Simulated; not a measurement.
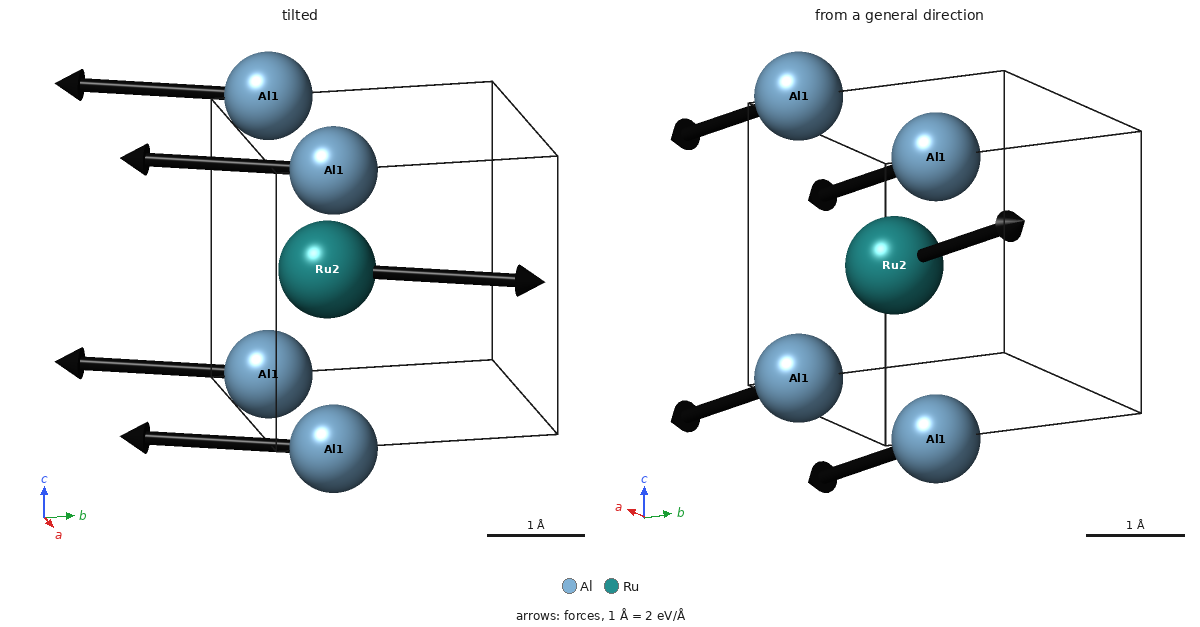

Spheres-only drawing of the structure, looking slightly off an axis and from a general direction. Atoms at the boundary of the simulation cell (the box) are drawn once for each face, edge or corner they touch. The arrows are the computed forces on the atoms.

System: AlRu. Results below were computed with DFT PBEsol, scalar-relativistic, plane waves, PAW; the settings were plane waves up to 420 eV, a 12×12×12 grid in reciprocal space, Gaussian smearing of 0.15 eV, no spin polarisation.

Do the forces show a relaxed structure?

Answer. No. The atoms still feel forces of up to about 3.7 eV/Å, far above a usual threshold of 0.01 to 0.03 eV/Å.

Which atom feels the largest force?

Answer. Al1 and Ru2, about 3.7 eV/Å.

The cell started as a structure as deposited in the Crystallography Open Database. The cell was then strained or its atoms displaced on purpose. The program was used for an electronic-structure calculation on it.

Time and hardware: the PBEsol single point behind this (2 atoms in its input) needed 9.9 s of wall time on 2 threads of Arm Neoverse V2, with a peak memory of 0.62 GiB. The host was shared, so the time is rough. The program was a development build.
